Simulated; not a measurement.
# MgRh (Pm-3m): reference runs

Reference runs on MgRh: the cell as given and a disturbed copy.

All numbers are computed with an electronic-structure code; they aren't measurements. Logs are shortened: lines on timing, memory, paths and dates and some standing lists are left out, and cuts for length are marked.

### 1 The crystal as given

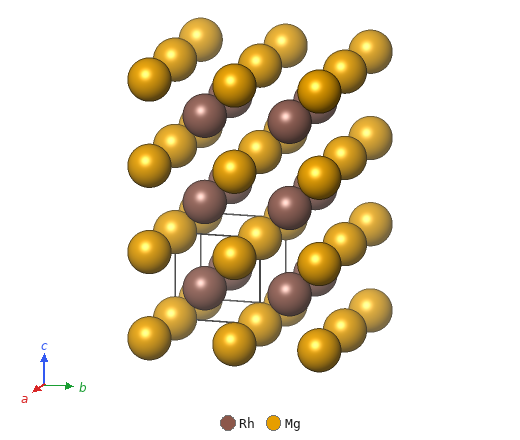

The structure, seen slightly off an axis (rhodium brown, magnesium amber).

### 2 Single point, PBE

File input.yaml:

```yaml
crystal:
  lattice:
    - [3.0992, 0.0, 0.0]
    - [0.0, 3.0992, 0.0]
    - [0.0, 0.0, 3.0992]
  atoms:
    - { symbol: Rh, position: [0.5, 0.5, 0.5] }
    - { symbol: Mg, position: [0.0, 0.0, 0.0] }
hamiltonian:
  xc: pbe
  pseudopotentials: { kind: paw }
kpoints:
  mp_grid: { grid: [9, 9, 9] }
scf:
  occupations: { method: fermi_dirac, width: 0.05 }
output:
  forces: true
  stress: true
  eigenvalues: true
  write_density: true
  write_potential: true
  elf: true
  volumetric_format: npy
```

Potentials or basis: built-in PAW.

Launch:

```bash
$ dft run input.yaml --threads 2 --pin off --max-ram 5120MiB --backend cpu --events-out ev --progress --plain --runs-dir out
```

Log:

```text
Warning: RAYON_NUM_THREADS=2 ignored (pool sized by the plan → 2); use --threads N
Engine: dft, aarch64-unknown-linux-gnu
Pseudopotentials: kind: paw
Pseudopotential: Rh, paw, valence charge 17, recommended cutoff 420 eV (normal), Rh.paw
Pseudopotential: Mg, paw, valence charge 10, recommended cutoff 420 eV (normal), Mg.paw
Functional definition: PBE
  parameter kappa = 0.804
  parameter beta = 0.06672455060314922
  exchange = pbe_x(kappa = kappa, mu = beta*pi^2/3)
  correlation = pbe_c(beta = beta)
Crystal: 2 atoms, lattice volume = 29.768 Å³
Basis set: ecut = 420 eV, 587 PW (Γ), exchange–correlation on 48×48×48 points (8 copies of the dense FFT grid, shifted against one another)
Bands: 18, of which v1, the nominal top of the filled ones, is band 14 counted from 1 (13 counted from 0)
Symmetry: 48 space group operations
Space group: Pm-3m (ITA 221), of the structure as read, at distance tolerance 3.1e-5 Å
k-points: 35 of 729
Non-local potential: Rh, projectors of the file, l = 0: 3, l = 1: 2, l = 2: 2, l = 3: 1
Non-local potential: Mg, projectors of the file, l = 0: 3, l = 1: 2, l = 2: 1
PAW form: soft (Blöchl's): semilocal exchange-correlation on the pseudo side does not see the compensation charge
PAW one-centre angular grid: Rh, 590 points (default); XC on 64 Gauss nodes
PAW one-centre angular grid: Mg, 110 points (default); XC on 64 Gauss nodes
Initial density: superposition of atomic densities (neutral atoms: chi_scale 0, normalization atom), corrected by the library's trained network
Initial wavefunctions: pseudopotential atomic-orbital guess
Functional: x = pbe(κ = 0.804, μ = 0.2195149727645171), c = pbe(β = 0.06672455060314922)
SCF iter   1: F=—  HF=-8327.573472 eV  |F-HF|=—  |Δ(HF+E_count)|=         —  Δρ=3.38e-3  dr2=4.93e-3  ethr=1.77e-3  ⟨swp⟩=5.2  Hψ=2787  notcnv=0
preconditioner: auto → none  [metal: Δε(μ)=0.044 eV  Ē_g=8.985 eV  σ=0.050 eV  W_gap=0.21  n_scr=6 (ndim 8)  ℏωp=22.6 eV  f_vac=0.000  D(μ)=1.22/eV (n_scr^D=6)  sad-step TF]
SCF iter   2: F=—  HF=-8327.574566 eV  |F-HF|=—  |Δ(HF+E_count)|=   1.09e-3  Δρ=2.36e-3  dr2=2.64e-3  ethr=1.83e-5  ⟨swp⟩=2.0  Hψ=1066  notcnv=0
SCF iter   3: F=—  HF=-8327.574121 eV  |F-HF|=—  |Δ(HF+E_count)|=   4.44e-4  Δρ=7.13e-4  dr2=2.82e-4  ethr=9.77e-6  ⟨swp⟩=1.1  Hψ=633  notcnv=0
SCF iter   4: F=—  HF=-8327.574069 eV  |F-HF|=—  |Δ(HF+E_count)|=   5.27e-5  Δρ=2.43e-4  dr2=2.47e-5  ethr=1.05e-6  ⟨swp⟩=2.0  Hψ=798  notcnv=0
SCF iter   5: F=—  HF=-8327.574068 eV  |F-HF|=—  |Δ(HF+E_count)|=   6.40e-7  Δρ=5.44e-5  dr2=1.43e-6  ethr=9.16e-8  ⟨swp⟩=1.4  Hψ=671  notcnv=0
SCF iter   6: F=-8327.574068 eV  HF=-8327.574068 eV  |F-HF|=1.72e-8  |Δ(HF+E_count)|=   3.03e-7  Δρ=7.53e-6  dr2=1.98e-8  ethr=3.70e-10  ⟨swp⟩=6.5  Hψ=3630  notcnv=0
SCF 1 converged in 6 iterations: F = -8327.574068 eV  dr2 = 1.98e-8
SCF converged after 6 iterations
Free energy (F): -8327.574068 eV
Harris-Foulkes:  -8327.574068 eV  (|F-HF|=1.72e-8)
Internal energy: -8327.564217 eV  (E = F + TS)
E sigma→0 (E₀):  -8327.569143 eV
Entropy (-TS):   -0.009850 eV (-4.925 meV/atom)
Fermi energy:    13.897836 eV
--- Per-component energies (eV) ---
  E_band       = -464.150927
  E_kinetic    = 653.450290
  E_local      = -3255.420284  (includes V_loc(G=0)·N_el)
  E_nonlocal   = 452.726884
  E_hartree    = 1151.152579
  E_xc         = -251.965280
  E_vxc        = -317.338149  (∫ρ·V_xc dr)
  E_paw        = -3880.039598  (= ΣΔE_a)
  E_vpaw       = -299.881291  (= ΣTr[D̂ρ^β])
  E_aug_tail   = 0.000881  (compensation charges beyond the density's cutoff)
  E_ewald      = -3197.469689
  E_smearing   = -0.009850  (= −TS)
  E_closure    = 0.000000  (closes the sum)
  Σ components = -8327.574068   (vs F -8327.574068, Δ=0.00e0)
--- Forces (eV/Å), atoms counted from 1 ---
  atom   1  Rh     0.00000000     0.00000000    -0.00000000
  atom   2  Mg    -0.00000000    -0.00000000    -0.00000000
  max |Σ_I F_I| component: 7.53e-29 eV/Å
--- Stress (GPa, compression-positive) ---
        2.599665       0.000000       0.000000
        0.000000       2.599665       0.000000
        0.000000       0.000000       2.599665
  P = ⅓ Tr σ = 2.5997 GPa (25.997 kbar)
--- Band table (eV; the first three rows and the last of 35) ---
  k-point 0: bands = ["-63.3342", "-60.1007", "-31.2273", "-31.2273", "-31.2273", "-26.8449", "-26.8449", "-26.8449", "6.9405", "11.0352", "11.0352", "13.7199", "13.7199", "13.7199", "22.2540", "22.2540", "22.2540", "25.3656"]
  k-point 1: bands = ["-63.3335", "-60.1005", "-31.2378", "-31.2261", "-31.2261", "-26.8484", "-26.8450", "-26.8450", "7.1587", "11.0889", "11.1343", "13.5775", "13.5775", "13.7360", "20.8620", "22.5709", "22.5709", "25.0843"]
  k-point 2: bands = ["-63.3317", "-60.1002", "-31.2643", "-31.2233", "-31.2233", "-26.8572", "-26.8454", "-26.8454", "7.7823", "11.2298", "11.3714", "13.2461", "13.2461", "13.7770", "18.7101", "23.4093", "23.4093", "24.4044"]
  k-point 34: bands = ["-63.3172", "-60.0966", "-31.2970", "-31.2965", "-31.2965", "-26.8689", "-26.8689", "-26.8684", "10.7978", "10.9012", "10.9012", "14.4468", "14.4468", "17.5385", "18.7016", "18.7016", "21.4652", "23.2371"]
```

Run time: 0.93 s. Hardware: 2 threads of Arm Neoverse V1, shared host; peak memory 0.28 GiB.

Results:

```
Free energy            : -8327.5741 eV
Pressure               : 2.6 GPa
Band gap on the k mesh : none (metal or under the smearing width)
```

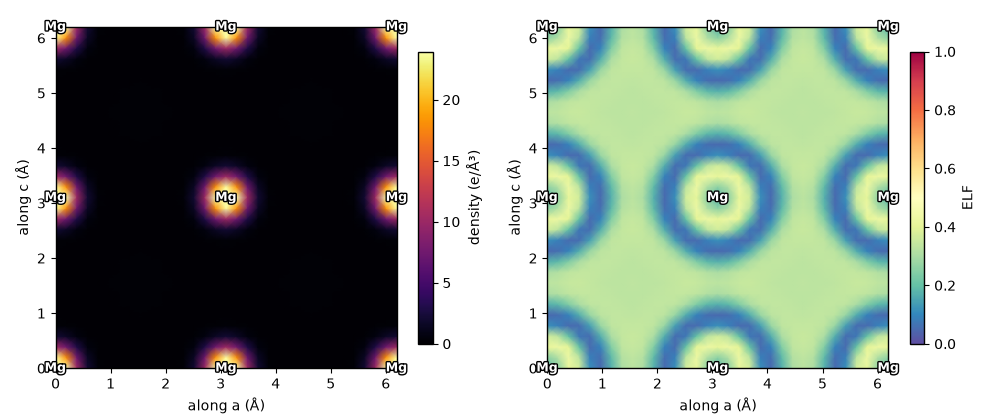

Density (left) and ELF (right) in the ac plane at y = 0.000 (fractional), which holds Mg. Only atoms in the plane are labelled; the density scale stops at 23.95 e/Å³. Both are smooth pseudo-fields of the valence electrons: close to the nuclei they are not physical.

### 3 Single point, PBE (atoms moved at random, drawn with an rms of 0.05 Å)

File input.yaml:

```yaml
crystal:
  lattice:
    - [3.0992, 0.0, 0.0]
    - [0.0, 3.0992, 0.0]
    - [0.0, 0.0, 3.0992]
  atoms:
    - { symbol: Rh, position: [0.492598, 0.5305, 0.5073] }
    - { symbol: Mg, position: [0.008801, 0.018404, -7.1e-05] }
hamiltonian:
  xc: pbe
  pseudopotentials: { kind: paw }
kpoints:
  mp_grid: { grid: [9, 9, 9] }
scf:
  occupations: { method: fermi_dirac, width: 0.05 }
output:
  forces: true
  stress: true
  eigenvalues: true
```

Potentials or basis: built-in PAW.

Launch:

```bash
$ dft run input.yaml --threads 2 --pin off --max-ram 5120MiB --backend cpu --events-out ev --progress --plain --runs-dir out
```

Log:

```text
Warning: RAYON_NUM_THREADS=2 ignored (pool sized by the plan → 2); use --threads N
[... 9 set-up lines as earlier in the session ...]
Crystal: 2 atoms, lattice volume = 29.768 Å³
Basis set: ecut = 420 eV, 587 PW (Γ), exchange–correlation on 48×48×48 points (8 copies of the dense FFT grid, shifted against one another)
Bands: 18, of which v1, the nominal top of the filled ones, is band 14 counted from 1 (13 counted from 0)
Symmetry: 1 space group operations
Space group: P1 (ITA 1), of the structure as read, at distance tolerance 3.1e-5 Å
k-points: 365 of 729 (time reversal used)
[... 8 set-up lines as earlier in the session ...]
SCF iter   1: F=—  HF=-8327.560687 eV  |F-HF|=—  |Δ(HF+E_count)|=         —  Δρ=3.41e-3  dr2=4.97e-3  ethr=1.77e-3  ⟨swp⟩=5.1  Hψ=29121  notcnv=0
preconditioner: auto → none  [metal: Δε(μ)=0.042 eV  Ē_g=8.986 eV  σ=0.050 eV  W_gap=0.20  n_scr=6 (ndim 8)  ℏωp=22.6 eV  f_vac=0.000  D(μ)=1.21/eV (n_scr^D=6)  sad-step TF]
SCF iter   2: F=—  HF=-8327.561777 eV  |F-HF|=—  |Δ(HF+E_count)|=   1.09e-3  Δρ=2.37e-3  dr2=2.65e-3  ethr=1.84e-5  ⟨swp⟩=2.0  Hψ=11216  notcnv=0
SCF iter   3: F=—  HF=-8327.561331 eV  |F-HF|=—  |Δ(HF+E_count)|=   4.47e-4  Δρ=7.03e-4  dr2=2.74e-4  ethr=9.81e-6  ⟨swp⟩=1.1  Hψ=6595  notcnv=0
SCF iter   4: F=—  HF=-8327.561280 eV  |F-HF|=—  |Δ(HF+E_count)|=   5.10e-5  Δρ=2.38e-4  dr2=2.16e-5  ethr=1.01e-6  ⟨swp⟩=2.0  Hψ=8171  notcnv=0
SCF iter   5: F=—  HF=-8327.561275 eV  |F-HF|=—  |Δ(HF+E_count)|=   4.47e-6  Δρ=7.22e-5  dr2=2.48e-6  ethr=8.02e-8  ⟨swp⟩=2.0  Hψ=8027  notcnv=0
SCF iter   6: F=-8327.561275 eV  HF=-8327.561275 eV  |F-HF|=3.34e-8  |Δ(HF+E_count)|=   5.10e-7  Δρ=1.08e-5  dr2=4.02e-8  ethr=3.70e-10  ⟨swp⟩=4.1  Hψ=26046  notcnv=0
SCF 1 converged in 6 iterations: F = -8327.561275 eV  dr2 = 4.02e-8
SCF converged after 6 iterations
Free energy (F): -8327.561275 eV
Harris-Foulkes:  -8327.561275 eV  (|F-HF|=3.34e-8)
Internal energy: -8327.551461 eV  (E = F + TS)
E sigma→0 (E₀):  -8327.556368 eV
Entropy (-TS):   -0.009814 eV (-4.907 meV/atom)
Fermi energy:    13.897758 eV
--- Per-component energies (eV) ---
  E_band       = -464.164776
  E_kinetic    = 653.495064
  E_local      = -3256.966918  (includes V_loc(G=0)·N_el)
  E_nonlocal   = 452.747777
  E_hartree    = 1151.893804
  E_xc         = -251.976233
  E_vxc        = -317.352954  (∫ρ·V_xc dr)
  E_paw        = -3880.042816  (= ΣΔE_a)
  E_vpaw       = -299.882641  (= ΣTr[D̂ρ^β])
  E_aug_tail   = 0.000881  (compensation charges beyond the density's cutoff)
  E_ewald      = -3196.703020
  E_smearing   = -0.009814  (= −TS)
  E_closure    = -0.000000  (closes the sum)
  Σ components = -8327.561275   (vs F -8327.561275, Δ=0.00e0)
--- Forces (eV/Å), atoms counted from 1 ---
  atom   1  Rh     0.28925896    -0.21663510    -0.13234970
  atom   2  Mg    -0.28921962     0.21660477     0.13233080
  max |Σ_I F_I| component: 3.93e-5 eV/Å
--- Stress (GPa, compression-positive) ---
        2.734497      -0.172156      -0.105237
       -0.172156       2.791158       0.078873
       -0.105238       0.078873       2.836270
  P = ⅓ Tr σ = 2.7873 GPa (27.873 kbar)
--- Band table (eV; the first three rows and the last of 365) ---
  k-point 0: bands = ["-63.3339", "-60.1009", "-31.2282", "-31.2274", "-31.2266", "-26.8455", "-26.8450", "-26.8449", "6.9418", "11.0319", "11.0337", "13.7148", "13.7199", "13.7201", "22.2437", "22.2514", "22.2646", "25.3769"]
  k-point 1: bands = ["-63.3332", "-60.1007", "-31.2382", "-31.2267", "-31.2255", "-26.8486", "-26.8455", "-26.8450", "7.1600", "11.0871", "11.1314", "13.5733", "13.5773", "13.7353", "20.8602", "22.5613", "22.5838", "25.1010"]
  k-point 2: bands = ["-63.3314", "-60.1005", "-31.2648", "-31.2238", "-31.2226", "-26.8574", "-26.8459", "-26.8454", "7.7837", "11.2275", "11.3690", "13.2425", "13.2452", "13.7758", "18.7097", "23.3970", "23.4205", "24.4258"]
  k-point 364: bands = ["-63.3266", "-60.0995", "-31.3126", "-31.2291", "-31.2274", "-26.8722", "-26.8489", "-26.8479", "10.0129", "11.1595", "11.7161", "12.4490", "13.3467", "13.5674", "15.8613", "23.0695", "24.4618", "24.9913"]
```

Wall time 7.9 s (2 threads of Arm Neoverse V1, shared host); peak memory 0.47 GiB.

Results:

```yaml
Free_energy: -8327.5613 eV
Pressure: 2.8 GPa
Largest_force: 0.385 eV/Å
Band_gap_on_the_k_mesh: none (metal or under the smearing width)
```

Forces on the atoms (eV/Å):
```
Rh   0.289 -0.217 -0.132
Mg  -0.289  0.217  0.132
```
